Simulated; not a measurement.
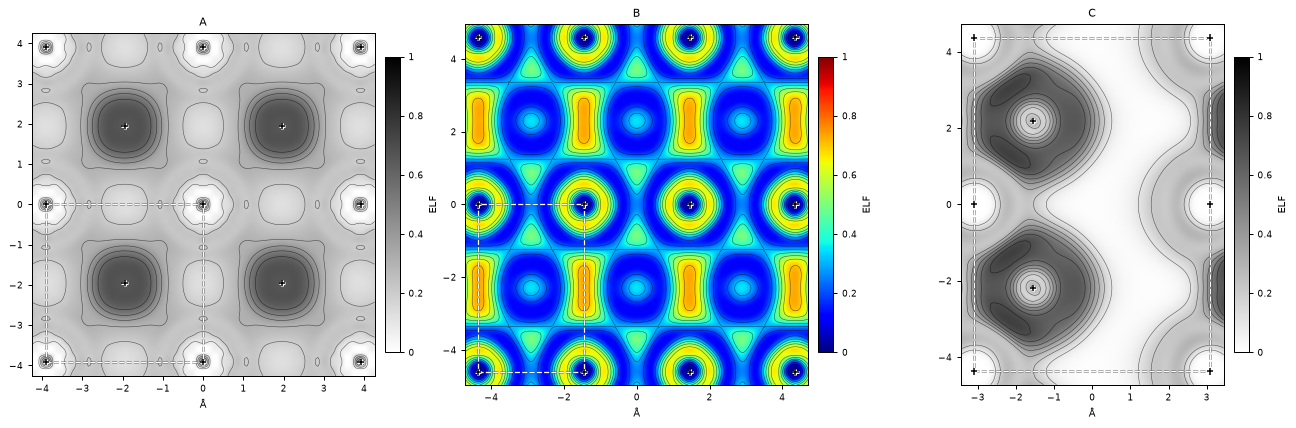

The electron localisation function of 3 systems, each on a plane through atoms (crosses mark nuclei in the plane).

Computed with an electronic-structure code, DFT PBE, scalar-relativistic, plane waves, PAW.

System 1: GaPt₃, the (100) plane of the conventional cell. Space group Pm-3m; a cell that goes back to a database of computed crystals (as listed there, or changed since), not necessarily the ambient phase; computed pressure about 6 GPa in this cell; computed without spin polarisation.

```
Ga Pt
1.0
     3.90988    0.00000    0.00000
     0.00000    3.90988    0.00000
     0.00000    0.00000    3.90988
Ga Pt
1 3
Direct
  0.00000 0.00000 0.00000
  0.00000 0.50000 0.50000
  0.50000 0.50000 0.00000
  0.50000 0.00000 0.50000
```

System 2: InAs, the (011) plane of the conventional cell. Space group F-43m.

System 3: Ti, the (100) plane of the conventional cell. Space group P6₃/mmc; changed on purpose from its base cell (volume × 0.97, shape and atoms relaxed); computed pressure about 4 GPa in this cell; computed without spin polarisation.

```
Ti
1.0
     2.90890    0.00000    0.00000
    -1.45445    2.51918    0.00000
     0.00000    0.00000    4.60345
Ti
2
Direct
  0.33333 0.66667 0.25000
  0.66667 0.33333 0.75000
```

**Match each panel to its system.**

Panel A is system 1, GaPt₃: the plane holds Ga and Pt. Ga–Pt (2.76 Å): the ELF is about 0.30 at the midpoint (no localised pair shows between them). Panel B is system 3, Ti: the plane holds Ti. Ti–Ti (2.91 Å): the ELF is about 0.25 at the midpoint: no shared electron pair shows on this line. Panel C is system 2, InAs: the plane holds In and As. In–As (2.68 Å): the ELF peaks at about 0.75 between the atoms.

Wall-clock times: PBE fixed-volume relaxation (2 atoms), 8 s; PBE single point (2 runs, 2 to 4 atoms), 8.2 to 25 s each. They ran on one thread (processor not recorded). Launch command: `dft run input.yaml --threads 1 --pin off --max-ram 2560MiB --backend cpu --events-out ev --progress --plain --runs-dir out`. This isn't a like-for-like benchmark. The program was a development build.
